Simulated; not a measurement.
Geometry relaxation, with input and output: InSb (part 2 of 2)

Continued. System: InSb (F-43m, 2 atoms in the cell). Method: DFT PBEsol, scalar-relativistic, plane waves, PAW, no spin polarisation; cutoff 420 eV, 12×12×12 k-mesh, Fermi–Dirac smearing of 0.15 eV. The structure derives from an entry of the Crystallography Open Database. It belongs to a series of runs on one base structure; here: relaxed at -1 GPa.

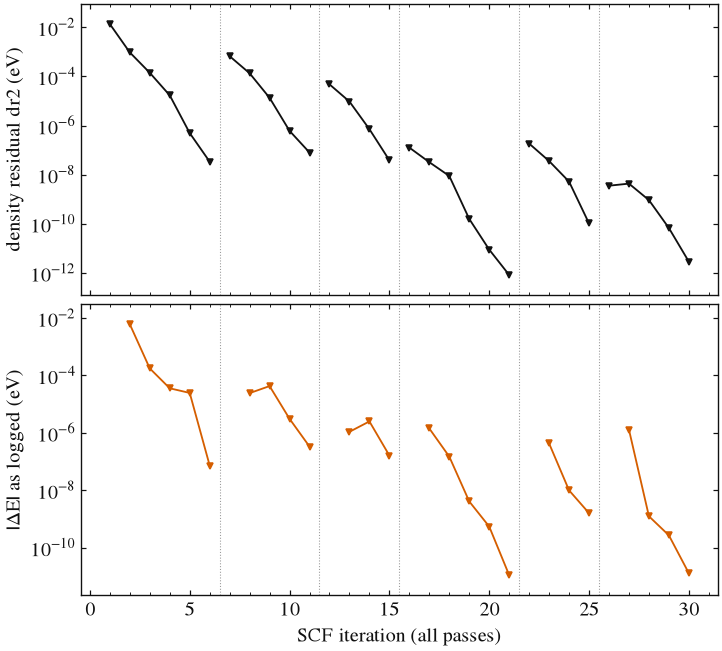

Figure 1. Convergence of the self-consistent field: density residual dr2 and size of the energy change against the SCF iteration. The dotted lines part the SCF passes of the relaxation: geometry steps, rejected trials and re-solves on a re-selected basis. The 6 passes take 4 to 6 iterations each, 30 in all.

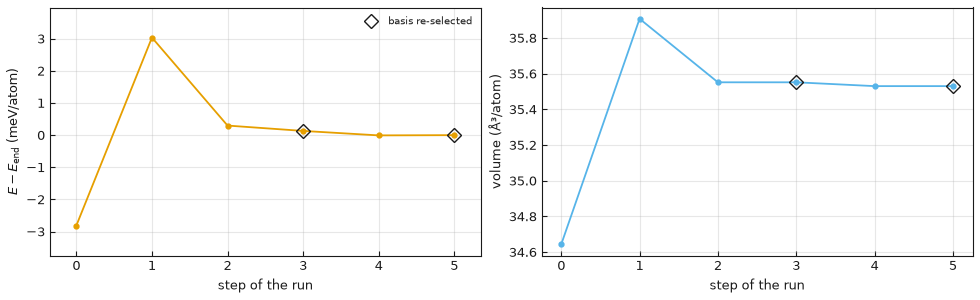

Figure 2. Progress of the relaxation, step by step (the first geometry is step 0 here and step 1 in the log).

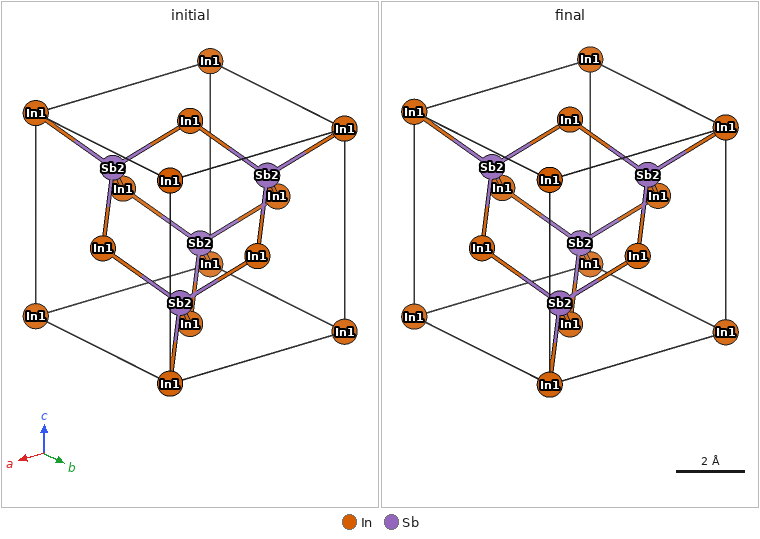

Figure 3. Before (left) and after (right) the relaxation, at one scale (ball-and-stick view of the cell 4 times as large as that of the calculation, set on its symmetry axes, seen at an oblique angle). After 3 geometry steps the energy has risen by 2.8 meV per atom. With the target pressure of -1 GPa, the enthalpy E + pV changes by −2.7 meV per atom. All forces vanish by symmetry, so only the cell relaxes. Pressure: 0.01 GPa at the start and −1.00 GPa at the end. The atoms keep their places relative to the cell (all moves are under 0.005 Å). Cell: a = b = c 6.520 → 6.575 Å (+0.8 %). Volume +2.6 %. Distances before and after: In1–Sb2 2.823 → 2.847 Å. The space group stays F-43m (No. 216). The energy change given includes the shifts at the re-selections in mid-walk, which come without any move. A last SCF at the same geometry on a re-selected plane-wave basis shifts the energy by +0.0 meV per atom. (Atoms are counted from 1 in the order of the input.)

```
basis re-selected at this cell: Δ(F+E_penalty+E_count) = +1.493e-5 eV, ΔP = +0.000 GPa vs the last step (what re-selecting the basis moved, of the pressure what is left beyond the Pulay correction that the steps carried, after the strain that the cell walked since its last selection, with what the two solves' SCF thresholds leave and, on support functions, any second-order correction that the steps lacked; it is no measure of the basis error at this ecutwfc). This SCF's stress stands 6.38e-4 GPa from its target on what of the cell is left free (relax.cell.stress_tol is 2.00e-2 GPa) and its largest allowed force component is 3.93e-17 eV/Å (relax.f_tol is 1.00e-3 eV/Å): within both
SCF converged after 5 iterations
Free energy (F): -11933.646266 eV
Harris-Foulkes:  -11933.646266 eV  (|F-HF|=1.82e-12)
Internal energy: -11933.638121 eV  (E = F + TS)
E sigma→0 (E₀):  -11933.642194 eV
Entropy (-TS):   -0.008145 eV (-4.072 meV/atom)
Fermi energy:    6.911345 eV
--- Per-component energies (eV) ---
  E_band       = -276.695553
  E_kinetic    = 450.293066
  E_local      = -3258.284467  (includes V_loc(G=0)·N_el)
  E_nonlocal   = 732.858072
  E_hartree    = 1396.357884
  E_xc         = -350.286686
  E_vxc        = -195.658445  (∫ρ·V_xc dr)
  E_paw        = -8584.568190  (= ΣΔE_a)
  E_vpaw       = -798.619572  (= ΣTr[D̂ρ^β])
  E_aug_tail   = 0.000024  (compensation charges beyond the density's cutoff)
  E_ewald      = -2320.575583
  E_core_change = 0.567760  (= ΣΔE_core)
  E_smearing   = -0.008145  (= −TS)
  E_closure    = 0.000000  (closes the sum)
  Σ components = -11933.646266   (vs F -11933.646266, Δ=0.00e0)
--- Forces (eV/Å), atoms counted from 1 ---
  atom   1  In    -0.00000000    -0.00000000     0.00000000
  atom   2  Sb     0.00000000     0.00000000    -0.00000000
  max |Σ_I F_I| component: 3.01e-17 eV/Å
--- Stress (GPa, compression-positive) ---
       -1.000638      -0.000000       0.000000
       -0.000000      -1.000638       0.000000
       -0.000000       0.000000      -1.000638
  P = ⅓ Tr σ = -1.0006 GPa (-10.006 kbar)
--- Band table (eV; the first three rows and the last of 72) ---
  k-point 0: bands = ["-21.7751", "-21.7751", "-21.7751", "-21.7607", "-21.7607", "-7.7637", "-7.7637", "-7.7637", "-7.6888", "-7.6888", "-3.7943", "6.1700", "6.6852", "6.6852", "6.6852", "9.6351", "9.6351", "9.6351"]
  k-point 1: bands = ["-21.7751", "-21.7751", "-21.7751", "-21.7607", "-21.7607", "-7.7666", "-7.7624", "-7.7624", "-7.6889", "-7.6889", "-3.7347", "5.3164", "6.5926", "6.5926", "7.2559", "9.7354", "9.7665", "9.7665"]
  k-point 2: bands = ["-21.7751", "-21.7749", "-21.7749", "-21.7606", "-21.7606", "-7.7743", "-7.7589", "-7.7589", "-7.6891", "-7.6891", "-3.5609", "4.1898", "6.3737", "6.3737", "7.5041", "10.0658", "10.0658", "10.2702"]
  k-point 71: bands = ["-21.7749", "-21.7748", "-21.7733", "-21.7606", "-21.7597", "-7.8238", "-7.7372", "-7.7275", "-7.6968", "-7.6878", "-1.9494", "1.0390", "3.9840", "4.1148", "10.0144", "10.6021", "10.7794", "11.5649"]
--- Relaxed structure (4 steps of the walk, 4 accepted, 2 SCFs on fresh bases) ---
  F+E_penalty+E_count = -11933.64626602 eV   max|allowed force component| = 3.932e-17 eV/Å   (the final SCF, on the basis selected at the relaxed cell)
  cell:  # Å, volume = 71.0605 Å³
    - [-1.0189652563191383e-34, 3.287502763870117, 3.287502763870117]
    - [3.287502763870117, 7.133526256384332e-33, 3.287502763870117]
    - [3.287502763870117, 3.287502763870117, 5.401099762678569e-33]
  atoms:
    - { symbol: In, position: [1.6295927463849368e-33, -1.9052942382204547e-33, -1.560667373426057e-33] }
    - { symbol: Sb, position: [0.75, 0.75, 0.75] }
```

Trajectory as extended XYZ (Å, eV, eV/Å), 6 frames, from step=1 to step=6:
```
2
Lattice="0.0000 3.2599 3.2599 3.2599 0.0000 3.2599 3.2599 3.2599 0.0000" Properties=species:S:1:pos:R:3:forces:R:3 step=1 energy=-11933.65189 pressure_GPa=0.01
In    0.0000    0.0000    0.0000    0.0000   0.0000   0.0000
Sb    4.8899    4.8899    4.8899    0.0000   0.0000   0.0000
2
Lattice="0.0000 3.2991 3.2991 3.2991 0.0000 3.2991 3.2991 3.2991 0.0000" Properties=species:S:1:pos:R:3:forces:R:3 step=2 energy=-11933.64019 pressure_GPa=-1.38
In    0.0000    0.0000    0.0000    0.0000   0.0000   0.0000
Sb    4.9487    4.9487    4.9487    0.0000   0.0000   0.0000
2
Lattice="0.0000 3.2882 3.2882 3.2882 0.0000 3.2882 3.2882 3.2882 0.0000" Properties=species:S:1:pos:R:3:forces:R:3 step=3 energy=-11933.64567 pressure_GPa=-1.02
In    0.0000    0.0000    0.0000    0.0000   0.0000   0.0000
Sb    4.9322    4.9322    4.9322    0.0000   0.0000   0.0000
2
Lattice="0.0000 3.2882 3.2882 3.2882 0.0000 3.2882 3.2882 3.2882 0.0000" Properties=species:S:1:pos:R:3:forces:R:3 step=4 energy=-11933.64600 pressure_GPa=-1.02
In    0.0000    0.0000    0.0000    0.0000   0.0000   0.0000
Sb    4.9322    4.9322    4.9322    0.0000   0.0000   0.0000
2
Lattice="0.0000 3.2875 3.2875 3.2875 0.0000 3.2875 3.2875 3.2875 0.0000" Properties=species:S:1:pos:R:3:forces:R:3 step=5 energy=-11933.64628 pressure_GPa=-1.00
In    0.0000    0.0000    0.0000    0.0000   0.0000   0.0000
Sb    4.9313    4.9313    4.9313    0.0000   0.0000   0.0000
2
Lattice="0.0000 3.2875 3.2875 3.2875 0.0000 3.2875 3.2875 3.2875 0.0000" Properties=species:S:1:pos:R:3:forces:R:3 step=6 energy=-11933.64627 pressure_GPa=-1.00
In    0.0000    0.0000    0.0000    0.0000   0.0000   0.0000
Sb    4.9313    4.9313    4.9313    0.0000   0.0000   0.0000
```

The run was set up as follows.

Input:
```yaml
crystal:
  lattice:
    - [0.0, 3.2599290682, 3.2599290682]
    - [3.2599290682, 0.0, 3.2599290682]
    - [3.2599290682, 3.2599290682, 0.0]
  atoms:
    - { symbol: In, position: [0.0, 0.0, 0.0] }
    - { symbol: Sb, position: [0.75, 0.75, 0.75] }
basis:
  ecutwfc: 420
kpoints:
  mp_grid: { grid: [12, 12, 12] }
hamiltonian:
  xc: pbesol
scf:
  occupations: { method: fermi_dirac, width: 0.15 }
output:
  forces: true
  stress: true
  eigenvalues: true
relax:
  adjacent_minimum: "off"
  f_tol: 0.001
  max_steps: 60
  cell: { stress_tol: 0.02, p_target: -1.0 }
```

Launch command:
```bash
dft run input.yaml --threads 1 --pin off --max-ram 3072MiB --backend cpu --events-out ev --progress --plain --runs-dir out
```

Key numbers:

```tsv
quantity	value
outcome	converged
space group (tolerance 0.01 Å)	F-43m (216)
electrons treated	28
free energy	−11933.6463 eV
Fermi energy	6.911 eV
gap on the k-point mesh	none (metallic)
pressure	−1.00 GPa
final volume	71.06 Å³
largest force (length of the vector) at the end	under 0.001 eV/Å
final cell	a = 4.649 Å, b = 4.649 Å, c = 4.649 Å, α = 60.00°, β = 60.00°, γ = 60.00°
hardware	1 thread of Arm Neoverse V2, 128 GiB of memory available, shared host
wall time	65 s
peak memory	0.43 GiB
```

Notes:

Results are sensitive to the k-point mesh.
